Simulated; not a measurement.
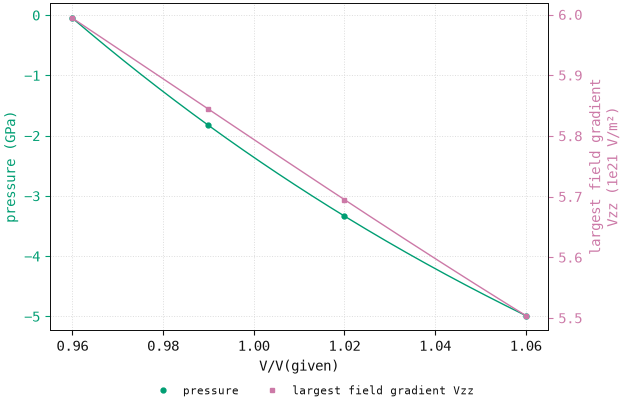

The picture above shows the pressure and largest field gradient Vzz against V/V(given) for SrGaSiH, space group P3m1 (No. 156).

Starting cell:
```cif
data_structure
_symmetry_space_group_name_H-M 'P 1'
_symmetry_Int_Tables_number 1
_cell_length_a 4.1881
_cell_length_b 4.1881
_cell_length_c 5.0025
_cell_angle_alpha 90.000
_cell_angle_beta 90.000
_cell_angle_gamma 119.999
_cell_volume 75.99
loop_
_atom_site_label
_atom_site_type_symbol
_atom_site_fract_x
_atom_site_fract_y
_atom_site_fract_z
_atom_site_occupancy
Sr1 Sr 0.00000 0.00000 0.00000 1
Ga1 Ga 0.66667 0.33333 0.54940 1
Si1 Si 0.33333 0.66667 0.44440 1
H1 H 0.66667 0.33333 0.90310 1
```

Computed with an electronic-structure code: periodic Kohn-Sham DFT of a crystal at fixed atoms, scaled to the stated factor times the given cell; pressure positive in compression. Level: PBEsol.

- method: frozen-core PAW
- relativity: scalar
- k mesh: 7×7×5
- occupations: Fermi–Dirac
- smearing width: 0.02 eV
- wave cutoff: 420 eV
- PAW set: soft_2

V(given) is 19.00 Å³/atom.

**Read off the course of the pressure.**

It falls from −0.050 GPa at V/V(given) 0.96 to −4.986 GPa at 1.06.

**What does the largest field gradient Vzz do across the range?**

It falls from 5.994 1e21 V/m² at V/V(given) 0.96 to 5.504 1e21 V/m² at 1.06.

Caveats: PAW files made with PBE; the volumes run don't bracket the minimum of the energy, so any equilibrium value is extrapolated; shape and atomic fractions are frozen while scaling, which makes layered, chain and framework solids too stiff.

The computed values:

```json
{"V/V(given)": "0.96", "pressure (GPa)": "-0.050", "largest field gradient Vzz (1e21 V/m²)": "5.994"}
{"V/V(given)": "0.99", "pressure (GPa)": "-1.829", "largest field gradient Vzz (1e21 V/m²)": "5.844"}
{"V/V(given)": "1.02", "pressure (GPa)": "-3.335", "largest field gradient Vzz (1e21 V/m²)": "5.695"}
{"V/V(given)": "1.06", "pressure (GPa)": "-4.986", "largest field gradient Vzz (1e21 V/m²)": "5.504"}
```

Run times: 4 timed runs behind this (inputs of 4 atoms) needed 3.8 to 4.9 s of wall time each, on one thread of Intel Xeon 6975P-C (Granite Rapids). Launch command: `dft run input.yaml --threads 1 --pin off --max-ram 4096MiB --backend cpu --events-out ev --progress --plain --runs-dir out`. The hosts were shared with other jobs. The program was a development build.
